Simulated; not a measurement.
The structure in question:

```yaml
crystal:
  lattice:
    - [3.79833, 0.00000, 0.00000]
    - [0.00000, 3.79833, 0.00000]
    - [0.00000, 0.00000, 3.79833]
  atoms:
    - { symbol: Gd, position: [0.00000, 0.00000, 0.00000] }
    - { symbol: Mg, position: [0.50000, 0.50000, 0.50000] }
```

Q: Before looking at a picture, describe the arrangement of atoms.

A: Its composition is GdMg. The atoms follow space group Pm-3m (No. 221); the Bravais lattice is primitive cubic. In terms of structure types, this is caesium chloride (CsCl, B2) type. Cell content 1 Gd, 1 Mg; Z = 1. Gd is surrounded by eight Mg in a cubic arrangement at 3.29 Å. Around each Mg lie eight Gd in a cubic arrangement at 3.29 Å. The bonds build a three-dimensional framework.

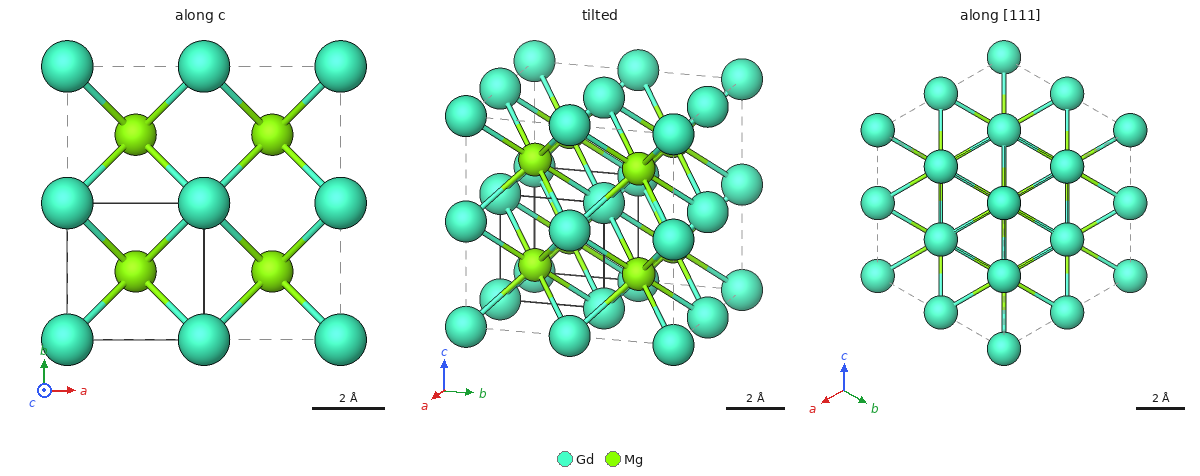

The crystal in a ball-and-stick representation, seen along the c axis, slightly off an axis and along [111]. The conventional unit cell (solid box) is repeated to 2×2×2 cells.

The structure comes from a structure as deposited in the Crystallography Open Database. The cell was then strained or its atoms displaced on purpose. It went into a calculation with the program.

Run time: the run behind this (2 atoms in its input) took 17 s of wall time on one thread (processor not recorded). The command was `dft run input.yaml --threads 1 --pin off --max-ram 3072MiB --backend cpu --events-out ev --progress --plain --runs-dir out`. The program was a development build.
